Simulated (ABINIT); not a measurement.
# MoS$_{2}$: geometry relaxation (part 3 of 3)

The same run, continued: MoS$_{2}$ (R3m, 3 atoms in the cell); Kohn-Sham DFT of a periodic cell, PBEsol, JTH PAW PBE v2.0, no spin polarisation (ABINIT 10.8.3); cutoff 544.23 eV, 8×8×8 k-mesh, fermi-dirac of 0.05 eV. The structure derives from an entry of the Crystallography Open Database.

Geometry of the input (Å; fractional positions):
```
1.5800  0.9122  6.1500
-1.5800  0.9122  6.1500
0.0000  -1.8244  6.1500
Mo 0.0000  0.0000  0.0000
S  0.4170  0.4170  0.4170
S  0.2500  0.2500  0.2500
```

**Log, continued**
```
--- !ResultsGS
iteration_state: {dtset: 1, itime: 5, icycle: 1, }
comment   : Summary of ground state results
lattice_vectors:
- [  2.9727853,   1.7163384,  11.7167726, ]
- [ -2.9727853,   1.7163384,  11.7167726, ]
- [  0.0000000,  -3.4326767,  11.7167726, ]
lattice_lengths: [  12.20926,   12.20926,   12.20926, ]
lattice_angles: [ 28.185,  28.185,  28.185, ] # degrees, (23, 13, 12)
lattice_volume:   3.5869531E+02
convergence: {deltae:  4.974E-13, res2:  1.520E-10, residm:  2.205E-12, diffor: null, }
etotal    :  -8.95557126E+01
entropy   :   0.00000000E+00
fermie    :   3.22921225E-01
cartesian_stress_tensor: # hartree/bohr^3
- [  1.09758190E-06,   0.00000000E+00,   0.00000000E+00, ]
- [  0.00000000E+00,   1.09758257E-06,  -2.52577379E-13, ]
- [  0.00000000E+00,  -2.52577379E-13,  -6.67140842E-07, ]
pressure_GPa:  -1.4985E-02
xred      :
- [  1.1152E-04,   1.1152E-04,   1.1152E-04, Mo]
- [  4.1728E-01,   4.1728E-01,   4.1728E-01,  S]
- [  2.4961E-01,   2.4961E-01,   2.4961E-01,  S]
cartesian_forces: # hartree/bohr
- [ -1.01803917E-20,   7.76356247E-15,  -2.21602596E-04, ]
- [ -4.76427603E-20,   1.61190255E-14,  -4.60116804E-04, ]
- [  5.78231520E-20,  -2.38825880E-14,   6.81719400E-04, ]
force_length_stats: {min:   2.21602596E-04, max:   6.81719400E-04, mean:   4.54479600E-04, }
...

 Integrated electronic density in atomic spheres:
 ------------------------------------------------
 Atom  Sphere_radius  Integrated_density
    1        2.20740         11.29811919
    2        1.90380          3.58764496
    3        1.90380          3.58292605

---OUTPUT-----------------------------------------------------------------------

 Cartesian coordinates (xcart) [bohr]
  3.46791564862150E-20  6.04291458530609E-15  3.92012958445233E-03
  1.02189218354388E-16  2.26101739734855E-11  1.46675476525522E+01
  2.25471592116440E-16  1.35248426787773E-11  8.77379413597397E+00
 Reduced coordinates (xred)
  1.11524726913369E-04  1.11524726913369E-04  1.11524726913369E-04
  4.17280656467954E-01  4.17280656467954E-01  4.17280656467954E-01
  2.49607818805132E-01  2.49607818805132E-01  2.49607818805132E-01
 Cartesian forces (fcart) [Ha/bohr]; max,rms= 6.81719E-04 2.83932E-04 (free atoms)
 -1.01803917276492E-20  7.76356247202187E-15 -2.21602596314304E-04
 -4.76427602760775E-20  1.61190254999641E-14 -4.60116804088226E-04
  5.78231520037268E-20 -2.38825879719860E-14  6.81719400402530E-04
 Gradient of E wrt nuclear positions in reduced coordinates (gred)
  2.59646722254983E-03  2.59646722254983E-03  2.59646722254983E-03
  5.39108395041103E-03  5.39108395041103E-03  5.39108395041103E-03
 -7.98755117296085E-03 -7.98755117296085E-03 -7.98755117296086E-03
 Scale of Primitive Cell (acell) [bohr]
  1.22092599756642E+01  1.22092599756642E+01  1.22092599754486E+01
 Real space primitive translations (rprimd) [bohr]
  2.97278526345822E+00  1.71633837203577E+00  1.17167725728291E+01
 -2.97278526345822E+00  1.71633837203577E+00  1.17167725728291E+01
  0.00000000000000E+00 -3.43267674401735E+00  1.17167725726487E+01
 Unitary Cell Volume (ucvol) [Bohr^3]=  3.58695313178457E+02
 Angles (23,13,12)= [degrees]
  2.81847707956551E+01  2.81847707956551E+01  2.81847707964425E+01
 Lengths [Bohr]
  1.22092599756642E+01  1.22092599756642E+01  1.22092599754486E+01
 Stress tensor in cartesian coordinates (strten) [Ha/bohr^3]
  1.09758189964244E-06  0.00000000000000E+00  0.00000000000000E+00
  0.00000000000000E+00  1.09758256649183E-06 -2.52577379373654E-13
  0.00000000000000E+00 -2.52577379373654E-13 -6.67140841578186E-07
 Total energy (etotal) [Ha]= -8.95557125804887E+01

 Difference of energy with previous step (new-old):
           Absolute (Ha)=-8.24667E-06
           Relative     =-9.20843E-08

--- Iteration: ( 6/60) Internal Cycle: (1/1)
--------------------------------------------------------------------------------

---SELF-CONSISTENT-FIELD CONVERGENCE--------------------------------------------

--- !BeginCycle
iteration_state: {dtset: 1, itime: 6, icycle: 1, }
solver: {iscf: 17, nstep: 100, nline: 4, wfoptalg: 10, }
tolerances: {tolvrs: 1.00E-09, }
...

     iter   Etot(hartree)      deltaE(h)  residm     nres2
 ETOT  1  -89.555724242365    -8.956E+01 1.693E-04 1.149E-02
 ETOT  2  -89.555720085397     4.157E-06 3.463E-07 1.481E-02
 ETOT  3  -89.555713378961     6.706E-06 2.566E-07 5.676E-04
 ETOT  4  -89.555713364586     1.437E-08 5.248E-09 1.354E-04
 ETOT  5  -89.555713335039     2.955E-08 1.565E-09 3.614E-05
 ETOT  6  -89.555713332064     2.974E-09 7.119E-10 9.984E-07
 ETOT  7  -89.555713332855    -7.904E-10 2.930E-11 6.279E-07
 ETOT  8  -89.555713333204    -3.494E-10 1.049E-11 2.900E-08
 ETOT  9  -89.555713333235    -3.133E-11 2.450E-12 5.904E-09
 ETOT 10  -89.555713333235     5.542E-13 5.873E-13 8.495E-10

 At SCF step   10       nres2   =  8.49E-10 < tolvrs=  1.00E-09 =>converged.

 Cartesian components of stress tensor (hartree/bohr^3)
  sigma(1 1)= -1.18599280E-06  sigma(3 2)= -2.52583596E-13
  sigma(2 2)= -1.18599213E-06  sigma(3 1)=  0.00000000E+00
  sigma(3 3)= -3.51420756E-06  sigma(2 1)=  0.00000000E+00

--- !ResultsGS
iteration_state: {dtset: 1, itime: 6, icycle: 1, }
comment   : Summary of ground state results
lattice_vectors:
- [  2.9723806,   1.7161048,  11.7172816, ]
- [ -2.9723806,   1.7161048,  11.7172816, ]
- [  0.0000000,  -3.4322095,  11.7172816, ]
lattice_lengths: [  12.20962,   12.20962,   12.20962, ]
lattice_angles: [ 28.180,  28.180,  28.180, ] # degrees, (23, 13, 12)
lattice_volume:   3.5861325E+02
convergence: {deltae:  5.542E-13, res2:  8.495E-10, residm:  5.873E-13, diffor: null, }
etotal    :  -8.95557133E+01
entropy   :   0.00000000E+00
fermie    :   3.23047082E-01
cartesian_stress_tensor: # hartree/bohr^3
- [ -1.18599280E-06,   0.00000000E+00,   0.00000000E+00, ]
- [  0.00000000E+00,  -1.18599213E-06,  -2.52583596E-13, ]
- [  0.00000000E+00,  -2.52583596E-13,  -3.51420756E-06, ]
pressure_GPa:   5.7726E-02
xred      :
- [  1.0310E-04,   1.0310E-04,   1.0310E-04, Mo]
- [  4.1726E-01,   4.1726E-01,   4.1726E-01,  S]
- [  2.4963E-01,   2.4963E-01,   2.4963E-01,  S]
cartesian_forces: # hartree/bohr
- [  7.86405586E-21,   2.78511794E-15,  -7.95033942E-05, ]
- [ -5.29559086E-20,   1.23822825E-14,  -3.53452854E-04, ]
- [  4.50918528E-20,  -1.51674004E-14,   4.32956248E-04, ]
force_length_stats: {min:   7.95033942E-05, max:   4.32956248E-04, mean:   2.88637499E-04, }
...

 Integrated electronic density in atomic spheres:
 ------------------------------------------------
 Atom  Sphere_radius  Integrated_density
    1        2.20740         11.29824044
    2        1.90380          3.58657786
    3        1.90380          3.58231174

---OUTPUT-----------------------------------------------------------------------

 Cartesian coordinates (xcart) [bohr]
 -8.25681450303118E-21  5.58642470983651E-15  3.62403008521701E-03
  1.60652548590667E-17  2.26100473934570E-11  1.46676030061908E+01
 -2.35250769607377E-17  1.35266938807377E-11  8.77505335346534E+00
 Reduced coordinates (xred)
  1.03096441169294E-04  1.03096441169294E-04  1.03096441169294E-04
  4.17264105116214E-01  4.17264105116214E-01  4.17264105116214E-01
  2.49632798442616E-01  2.49632798442616E-01  2.49632798442616E-01
 Cartesian forces (fcart) [Ha/bohr]; max,rms= 4.32956E-04 1.88179E-04 (free atoms)
  7.86405586090260E-21  2.78511794395770E-15 -7.95033942433614E-05
 -5.29559086130535E-20  1.23822825024415E-14 -3.53452854181150E-04
  4.50918527521509E-20 -1.51674004463992E-14  4.32956248424512E-04
 Gradient of E wrt nuclear positions in reduced coordinates (gred)
  9.31563654855574E-04  9.31563654855574E-04  9.31563654855574E-04
  4.14150660853854E-03  4.14150660853854E-03  4.14150660853854E-03
 -5.07307026339412E-03 -5.07307026339412E-03 -5.07307026339412E-03
 Scale of Primitive Cell (acell) [bohr]
  1.22096170811789E+01  1.22096170811789E+01  1.22096170809633E+01
 Real space primitive translations (rprimd) [bohr]
  2.97238064309476E+00  1.71610476436002E+00  1.17172815541538E+01
 -2.97238064309476E+00  1.71610476436002E+00  1.17172815541538E+01
  0.00000000000000E+00 -3.43220952866585E+00  1.17172815539734E+01
 Unitary Cell Volume (ucvol) [Bohr^3]=  3.58613254725445E+02
 Angles (23,13,12)= [degrees]
  2.81800141007358E+01  2.81800141007358E+01  2.81800141015231E+01
 Lengths [Bohr]
  1.22096170811789E+01  1.22096170811789E+01  1.22096170809633E+01
 Stress tensor in cartesian coordinates (strten) [Ha/bohr^3]
 -1.18599280071654E-06  0.00000000000000E+00  0.00000000000000E+00
  0.00000000000000E+00 -1.18599213377261E-06 -2.52583595931198E-13
  0.00000000000000E+00 -2.52583595931198E-13 -3.51420756480696E-06
 Total energy (etotal) [Ha]= -8.95557133332348E+01

 Difference of energy with previous step (new-old):
           Absolute (Ha)=-7.52746E-07
           Relative     =-8.40534E-09

 At Broyd/MD step   6, gradients are converged :
  max grad (force/stress) = 4.3296E-04 < tolmxf= 5.0000E-04 ha/bohr (free atoms)

================================================================================

 ----iterations are completed or convergence reached----

 Mean square residual over all n,k,spin=   11.799E-15; max=  58.728E-14
 reduced coordinates (array xred) for    3 atoms
       0.000103096441      0.000103096441      0.000103096441
       0.417264105116      0.417264105116      0.417264105116
       0.249632798443      0.249632798443      0.249632798443
 rms dE/dt=  3.8233E-03; max dE/dt=  4.3213E-03; dE/dt below (all hartree)
    1       0.001111318851      0.001111318851      0.001111318851
    2       0.004321261805      0.004321261805      0.004321261805
    3      -0.004893315067     -0.004893315067     -0.004893315067

 cartesian coordinates (angstrom) at end:
    1     -0.00000000000000     0.00000000000000     0.00191775413142
    2      0.00000000000000     0.00000000001196     7.76176124418286
    3     -0.00000000000000     0.00000000000716     4.64355825596156

 cartesian forces (hartree/bohr) at end:
    1      0.00000000000000     0.00000000000000    -0.00007950339424
    2     -0.00000000000000     0.00000000000001    -0.00035345285418
    3      0.00000000000000    -0.00000000000002     0.00043295624842
 frms,max,avg= 1.8817865E-04 4.3295625E-04   0.000E+00  0.000E+00 -1.534E-05 h/b

 cartesian forces (eV/Angstrom) at end:
    1      0.00000000000000     0.00000000000014    -0.00408822890615
    2     -0.00000000000000     0.00000000000064    -0.01817527652973
    3      0.00000000000000    -0.00000000000078     0.02226350543588
 frms,max,avg= 9.6765350E-03 2.2263505E-02   0.000E+00  0.000E+00 -7.889E-04 e/A
 length scales= 12.209617081179 12.209617081179 12.209617080963 bohr
              =  6.461051108829  6.461051108829  6.461051108715 angstroms
 Fermi (or HOMO) energy (eV) =   8.79056   Average Vxc (eV)= -10.96368
 Eigenvalues (   eV  ) for nkpt=  65  k points:
 kpt#   1, nband= 17, wtk=  0.00195, kpt=  0.0000  0.0000  0.0000 (reduced coord)
 -53.05099  -27.24738  -26.98819  -26.98819   -6.69331   -5.00808    1.39095    5.06639
   5.06639    6.20029    6.20029    7.07702    7.11954   10.49489   10.49489   10.87457
  10.87457
 prteigrs : prtvol=0 or 1, do not print more k-points.

--- !EnergyTerms
iteration_state     : {dtset: 1, itime: 6, icycle: 1, }
comment             : Components of total free energy in Hartree
kinetic             :  1.86216717434037E+01
hartree             :  2.90746648216964E+01
xc                  : -1.12078671638284E+01
Ewald energy        : -5.93327972283915E+01
psp_core            :  2.47786901701532E+00
local_psp           : -8.18210473824813E+01
PAW spherical_terms :  1.26317949725094E+01
internal            : -8.95557112200764E+01
'-kT*entropy'       : -2.99257531350553E-08
total_energy        : -8.95557112500021E+01
total_energy_eV     : -2.43693504935735E+03
...

--- !EnergyTermsDC
iteration_state     : {dtset: 1, itime: 6, icycle: 1, }
comment             : '"Double-counting" decomposition of free energy'
band_energy         : -8.17556684901085E+00
Ewald energy        : -5.93327972283915E+01
psp_core            :  2.47786901701532E+00
xc_dc               : -2.76318743492483E+01
PAW spherical_terms :  3.10665610632628E+00
internal            : -8.95557133033091E+01
'-kT*entropy'       : -2.99257531350553E-08
total_energy_dc     : -8.95557133332348E+01
total_energy_dc_eV  : -2.43693510604500E+03
...

--- !EnergyTermsWithPAWCore
iteration_state     : {dtset: 1, itime: 6, icycle: 1, }
comment             : 'Components of total free energy, including PAW core contributions'
Total energy        : -4.84411100404017E+03
Total energy DC     : -4.84411100612341E+03
Total energy (eV)   : -1.31814975549344E+05
Total energy DC (eV): -1.31814975606032E+05
...

 rms coord change=  2.6784E-04   atom, delta coord (reduced):
     1        0.000103096441      0.000103096441      0.000103096441
     2        0.000264105116      0.000264105116      0.000264105116
     3       -0.000367201557     -0.000367201557     -0.000367201557

 Cartesian components of stress tensor (hartree/bohr^3)
  sigma(1 1)= -1.18599280E-06  sigma(3 2)= -2.52583596E-13
  sigma(2 2)= -1.18599213E-06  sigma(3 1)=  0.00000000E+00
  sigma(3 3)= -3.51420756E-06  sigma(2 1)=  0.00000000E+00

-Cartesian components of stress tensor (GPa)         [Pressure=  5.7726E-02 GPa]
- sigma(1 1)= -3.48931129E-02  sigma(3 2)= -7.43126596E-09
- sigma(2 2)= -3.48930933E-02  sigma(3 1)=  0.00000000E+00
- sigma(3 3)= -1.03391556E-01  sigma(2 1)=  0.00000000E+00

== END DATASET(S) ==============================================================
================================================================================

 -outvars: echo values of variables after computation  --------
            acell      1.2209617081E+01  1.2209617081E+01  1.2209617081E+01 Bohr
           etotal     -8.9555713333E+01
            fcart      7.8640558609E-21  2.7851179440E-15 -7.9503394243E-05
                      -5.2955908613E-20  1.2382282502E-14 -3.5345285418E-04
                       4.5091852752E-20 -1.5167400446E-14  4.3295624842E-04
            rprim      2.4344585283E-01  1.4055352866E-01  9.5967641542E-01
                      -2.4344585283E-01  1.4055352866E-01  9.5967641542E-01
                       0.0000000000E+00 -2.8110705732E-01  9.5967641543E-01
           strten     -1.1859928007E-06 -1.1859921338E-06 -3.5142075648E-06
                      -2.5258359593E-13  0.0000000000E+00  0.0000000000E+00
           xangst     -4.3693180667E-21  2.9562086449E-15  1.9177541314E-03
                       8.5013667530E-18  1.1964721810E-11  7.7617612442E+00
                      -1.2448934604E-17  7.1580181357E-12  4.6435582560E+00
             xred      1.0309644117E-04  1.0309644117E-04  1.0309644117E-04
                       4.1726410512E-01  4.1726410512E-01  4.1726410512E-01
                       2.4963279844E-01  2.4963279844E-01  2.4963279844E-01
 Calculation completed.
```

**Trajectory as extended XYZ (Å, eV, eV/Å), 6 frames, from step=0 to step=5**
```
3
Lattice="1.5800 0.9122 6.1500 -1.5800 0.9122 6.1500 0.0000 -1.8244 6.1500" Properties=species:S:1:pos:R:3:forces:R:3 step=0 energy=-2436.92954
Mo    0.0000    0.0000    0.0000    0.0000   0.0000   0.0870
S     0.0000    0.0000    7.6936    0.0000   0.0000   0.2032
S     0.0000    0.0000    4.6125    0.0000   0.0000  -0.2902
3
Lattice="1.5795 0.9119 6.1664 -1.5795 0.9119 6.1664 0.0000 -1.8238 6.1664" Properties=species:S:1:pos:R:3:forces:R:3 step=1 energy=-2436.93248
Mo    0.0000    0.0000    0.0009    0.0000   0.0000   0.0437
S     0.0000    0.0000    7.7163    0.0000   0.0000   0.1004
S     0.0000    0.0000    4.6218    0.0000   0.0000  -0.1440
3
Lattice="1.5770 0.9105 6.1905 -1.5770 0.9105 6.1905 0.0000 -1.8210 6.1905" Properties=species:S:1:pos:R:3:forces:R:3 step=2 energy=-2436.93448
Mo    0.0000    0.0000    0.0021    0.0000   0.0000  -0.0135
S     0.0000    0.0000    7.7492    0.0000   0.0000  -0.0219
S     0.0000    0.0000    4.6359    0.0000   0.0000   0.0354
3
Lattice="1.5753 0.9095 6.1963 -1.5753 0.9095 6.1963 0.0000 -1.8190 6.1963" Properties=species:S:1:pos:R:3:forces:R:3 step=3 energy=-2436.93486
Mo    0.0000    0.0000    0.0023    0.0000   0.0000  -0.0195
S     0.0000    0.0000    7.7569    0.0000   0.0000  -0.0331
S     0.0000    0.0000    4.6396    0.0000   0.0000   0.0526
3
Lattice="1.5731 0.9082 6.2002 -1.5731 0.9082 6.2002 0.0000 -1.8165 6.2002" Properties=species:S:1:pos:R:3:forces:R:3 step=4 energy=-2436.93509
Mo    0.0000    0.0000    0.0021    0.0000   0.0000  -0.0114
S     0.0000    0.0000    7.7617    0.0000   0.0000  -0.0237
S     0.0000    0.0000    4.6429    0.0000   0.0000   0.0351
3
Lattice="1.5729 0.9081 6.2005 -1.5729 0.9081 6.2005 0.0000 -1.8162 6.2005" Properties=species:S:1:pos:R:3:forces:R:3 step=5 energy=-2436.93511
Mo    0.0000    0.0000    0.0019    0.0000   0.0000  -0.0041
S     0.0000    0.0000    7.7618    0.0000   0.0000  -0.0182
S     0.0000    0.0000    4.6436    0.0000   0.0000   0.0223
```

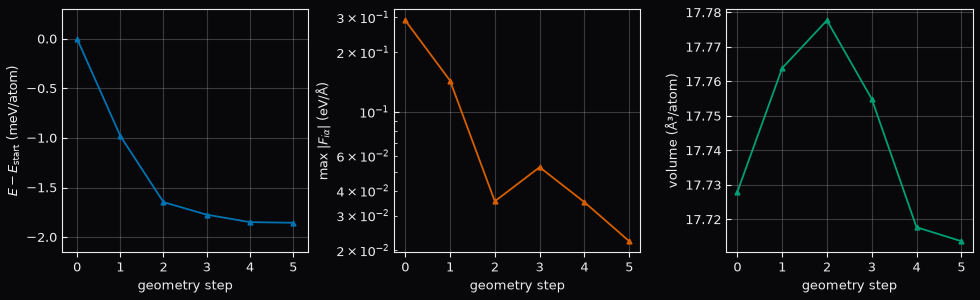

**Figure 1.** Progress of the relaxation, step by step (steps are counted from 0).

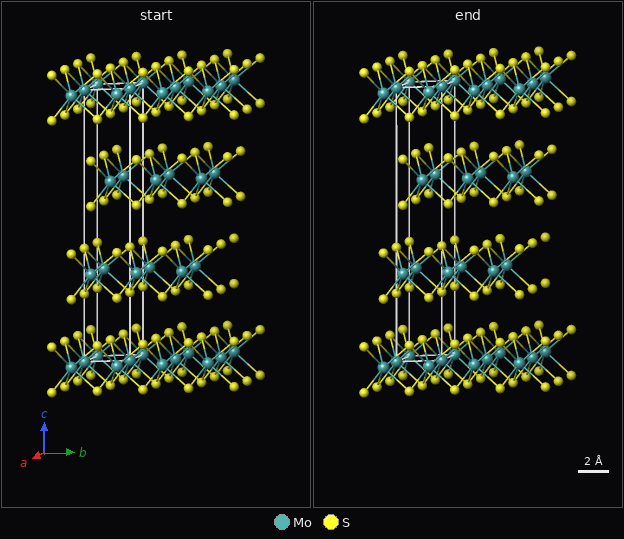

**Figure 2.** Before (left) and after (right) the relaxation, at one scale (ball-and-stick view of the cell 3 times as large as that of the calculation, set on its symmetry axes, repeated 2 × 3 × 1, with bonded neighbours outside it, seen slightly off an axis). After 5 geometry steps the energy has fallen by 1.9 meV per atom. The largest force component goes from 0.29 to 0.022 eV/Å. The largest move relative to the cell is that of S3, 0.007 Å. By element the largest moves are S 0.007 Å, Mo 0.002 Å. Cell: a = b 3.160 → 3.146 Å (−0.4 %), c 18.450 → 18.602 Å (+0.8 %). Volume −0.1 %. The space group stays R3m (No. 160). (Atoms are counted from 1 in the order of the input.)

**Key numbers**

```csv
quantity,value
outcome,converged
space group (tolerance 0.01 Å),R3m (160)
electrons treated,26
free energy,−2436.9351 eV
Fermi energy,8.791 eV
gap on the k-point mesh,1.04 eV
pressure,0.06 GPa
final volume,53.14 Å³
largest force (length of the vector) at the end,0.022 eV/Å
final cell,"a = 6.461 Å, b = 6.461 Å, c = 6.461 Å, α = 28.18°, β = 28.18°, γ = 28.18°"
hardware,"1 thread of Arm Neoverse V2, 24 GiB of memory available, shared host"
wall time,19 min
peak memory,0.33 GiB
```
